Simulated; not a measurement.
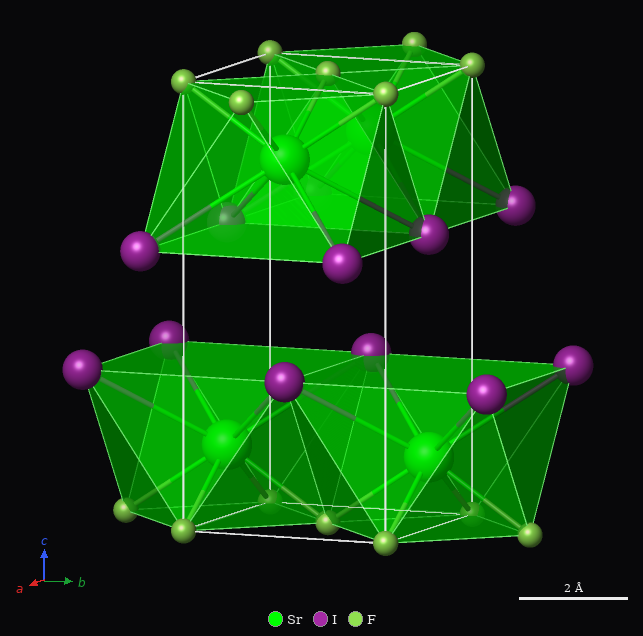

Polyhedral drawing of the structure, looking slightly off an axis. Lines trace the edges of the conventional unit cell. A few atoms beyond the faces are included.

SrIF, PbFCl type, space group P4/nmm (No. 129), a = 4.105 Å, b = 4.105 Å, c = 8.475 Å, α = 90.00°, β = 90.00°, γ = 90.00°. Origin of the cell: a structure listed in the Materials Project. The cell was then strained or its atoms displaced on purpose. It was run through an electronic-structure code as a DFT input.

This one geometry was computed with an electronic-structure code (DFT, plane waves, PAW) at three levels of theory: r2SCAN, HSE06 and PBE.

> How does the band gap change with the level of theory?

PBE: a gap of 4.10 eV, direct; r2SCAN: a gap of 4.63 eV, direct; HSE06: a gap of 5.12 eV, direct.

> Collect the results in a table.

| level | cutoff (eV) | k-mesh of the run's cell | gap (eV) | pressure (GPa) |
| --- | --- | --- | --- | --- |
| r2SCAN | 500 | 6×6×4 | 4.63 | 5.2 |
| HSE06 | 420 | 4×4×2 | 5.12 | 5.2 |
| PBE | 420 | 6×6×4 | 4.10 | 6.0 |

Gaps are taken on the k-mesh, the band path or extra points of each run.

Wall time of the runs with 6 atoms in the input: PBE single point, 3.3 s; r2SCAN single point, 7.6 s; HSE06 single point, 51 s. They ran on 4 threads of AMD EPYC 7R43 (Zen 3). Each time covers all that its run computed. The hosts were shared with other jobs. The program was a development build.
